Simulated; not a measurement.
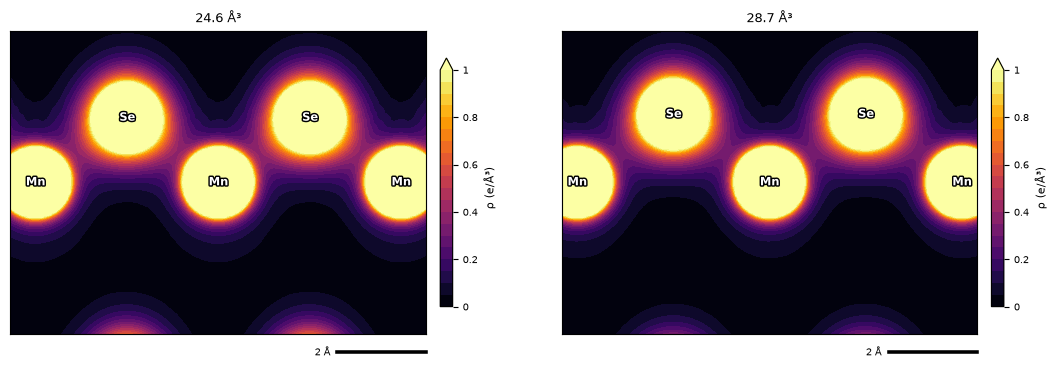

MnSe. The valence electron density of cells scaled evenly to different volumes (given per atom above each panel), on the (11̄0) plane of each (indices in the axes of the cell below), at one length scale and on one colour scale.

Spin-polarised.

Method: DFT PBE, scalar-relativistic, plane waves, PAW.

In a PAW calculation such maps are meaningful between the atoms, not at the nuclei.

The largest cell:

```
Mn Se
1.0
     0.00000    3.06272    3.06272
     3.06272    0.00000    3.06272
     3.06272    3.06272    0.00000
Mn Se
1 1
Direct
  0.00000 0.00000 0.00000
  0.25000 0.25000 0.25000
```

| volume (Å³/atom) | Mn–Se contact in the plane (Å) | ρ at its midpoint (e/Å³) | pressure (GPa) | largest moment (μB) | 
| --- | --- | --- | --- | --- |
| 24.64 | 2.520 | 0.425 | 2.8 | 4.21 | 
| 26.12 | 2.569 | ? | ? | ? | 
| 28.73 | 2.652 | 0.348 | −3.9 | 4.40 | 

Estimate the missing row, and compare with the calculation.

Answer. Over the known rows ln ρ falls by 1.51 per Å of Mn–Se distance (the line through the two), which gives 0.395 e/Å³ at 2.569 Å; the calculation gives 0.394 e/Å³. For the pressure, a straight line in volume between the neighbouring rows gives 0.4 GPa; the calculation gives 0.0, lower because pressure rises ever faster on compression. For the largest moment, a straight line in volume between the neighbouring rows gives 4.28 μB; the calculation gives 4.31.

Run times: 3 timed runs behind this (inputs of 2 atoms) took 27 to 71 s of wall time each, on one thread (processor not recorded). Launch command: `dft run input.yaml --threads 1 --pin off --max-ram 2560MiB --backend cpu --events-out ev --progress --plain --runs-dir out`. The program was a development build.
